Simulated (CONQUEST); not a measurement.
# GaAs: 7 runs along one coordinate

System: GaAs (F-43m, 4 atoms in the cell).
Method: Kohn-Sham DFT of a periodic cell, PBEsol, PseudoDojo NC PBEsol, no spin polarisation (CONQUEST 1.3).

The 7 runs differ only in the geometry, by an even scaling of the cell at fixed fractional positions. The structure derives from an entry of the Crystallography Open Database.

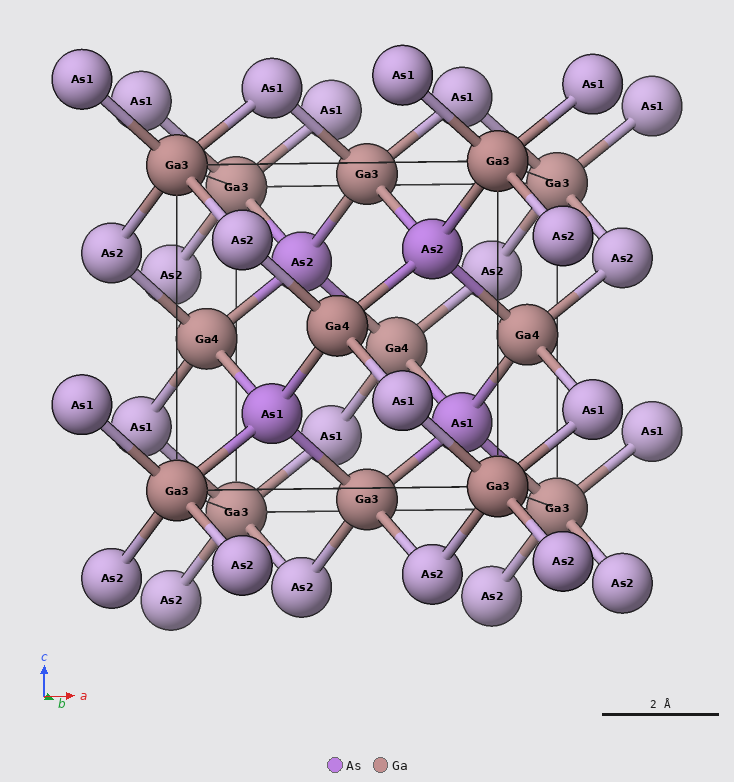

Figure 1. The structure of run 4 (ball-and-stick view of the cell 2 times as large as that of the calculation, set on its symmetry axes, seen at an oblique angle; neighbours outside the cell are drawn fainter; atoms are numbered from 1 in the order of the input). An atom can appear more than once, as a periodic image.

**Input of run 4**
```
IO.Title GaAs
IO.Coordinates coords.dat
IO.FractionalAtomicCoords T
IO.Iprint 2
IO.Iprint_init 1
General.NumberOfSpecies 2
General.PseudopotentialType hamann
AtomMove.TypeOfRun static
AtomMove.FullStress T
Grid.PointsAlongX 40
Grid.PointsAlongY 40
Grid.PointsAlongZ 60
DM.SolutionMethod diagon
Diag.MPMesh T
Diag.GammaCentred T
Diag.MPMeshX 7
Diag.MPMeshY 7
Diag.MPMeshZ 5
Diag.kT 0.00183747
minE.SCTolerance 1e-6
SC.MaxIters 100
IO.AtomChargeOutput T
%block ChemicalSpeciesLabel
1 74.920 As
2 69.720 Ga
%endblock
```

Command:
```bash
OMP_NUM_THREADS=1 Conquest
```

Lattice vectors (Å) and fractional positions of run 4:
```
   3.997770    0.000000    0.000000
   0.000000    3.997770    0.000000
   0.000000    0.000000    5.653700
As  0.000000  0.500000  0.250000
As  0.500000  0.000000  0.750000
Ga  0.000000  0.000000  0.000000
Ga  0.500000  0.500000  0.500000
```

Run 3 has the same physical settings and fractional positions; its lattice vectors (Å) are:
```
   3.970938    0.000000    0.000000
   0.000000    3.970938    0.000000
   0.000000    0.000000    5.615755
```

**Results, with one run withheld**

| run | volume per atom (Å³) | free energy per atom, from the lowest run given (meV) | pressure (GPa) | gap on the mesh (eV) |
| --- | --- | --- | --- | --- |
| 1 | 21.234 | 28.92 | 6.22 | 1.00 |
| 2 | 21.686 | 14.72 | 4.02 | 0.82 |
| 3 | 22.138 | ? | ? | ? |
| 4 | 22.590 | 0.79 | 1.03 | 0.48 |
| 5 | 23.041 | 0.00 | −0.50 | 0.33 |
| 6 | 23.493 | 3.41 | −1.88 | 0.18 |
| 7 | 23.945 | 10.11 | −2.93 | 0.00 |

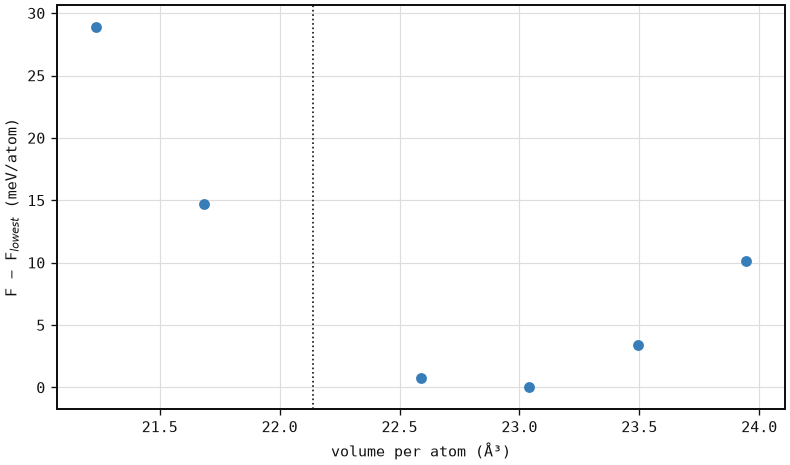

Figure 2. Free energy per atom of the runs given; the dotted line marks run 3.

What should run 3 give?

A cubic polynomial in V^(−2/3) (the Birch–Murnaghan form), fitted to the 6 runs given, misses them by at most 0.11 meV per atom. With x = V^(−2/3) − 0.12499 Å⁻², it reads F = 0.4957 + 1354.5 x + 7.3204e+05 x² − 2.723e+06 x³ (meV per atom). At run 3 it gives 5.47 meV per atom, and the run itself gives 5.67. The slope of the fit gives a pressure −dF/dV of 2.47 GPa there, and the run prints 2.38 GPa. The two needn't agree exactly: the fit is approximate, and the printed stress carries an error of its own. The fit has its minimum at 22.882 Å³ per atom, where V d²F/dV² gives 70.9 GPa: the bulk modulus at this level, since symmetry fixes the shape and the positions. The gap on the mesh goes, without turning, from 1.00 eV in run 1 to 0.00 eV in run 7; run 3 has 0.65 eV. These are gaps of this functional on this mesh, which can miss the band edges; they aren't the measured gap.

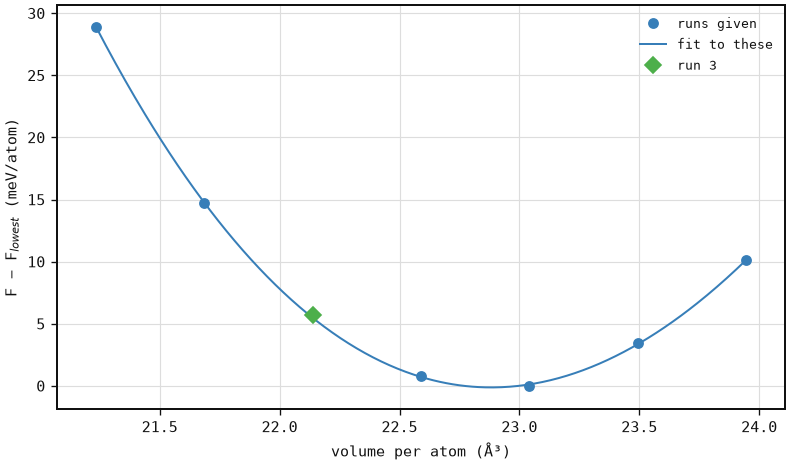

Figure 3. The fit and the withheld run.

**Some lines of the output (run 3)**
```
[...]
          DFT Total Energy                 :      -364.558098943655068 Ha
          Free Energy (E-TS)               :      -364.572376904532291 Ha
          DFT Total Energy                 :      -364.570886905220448 Ha
          Free Energy (E-TS)               :      -364.571256531634845 Ha
          DFT Total Energy                 :      -364.571158569064949 Ha
          Free Energy (E-TS)               :      -364.571178246910051 Ha
          DFT Total Energy                 :      -364.571175739281387 Ha
          Free Energy (E-TS)               :      -364.571177120083689 Ha
          DFT Total Energy                 :      -364.571176377352117 Ha
          Free Energy (E-TS)               :      -364.571177047498566 Ha
          DFT Total Energy                 :      -364.571176373195897 Ha
      | Free Energy as E-TS      =      -364.571177047498566 Ha
      |* DFT total energy        =      -364.571176373195897 Ha
    force: Average pressure:      2.38199047 GPa
```

Notes: With a small basis of atomic orbitals these values can differ much from converged plane-wave results.

Time and hardware: 7 timed runs behind this (PBEsol equation of state) took 38 to 47 s of wall time each (median 45 s), on one thread of AMD EPYC 9R45 (Zen 5). The hosts were shared with other jobs.
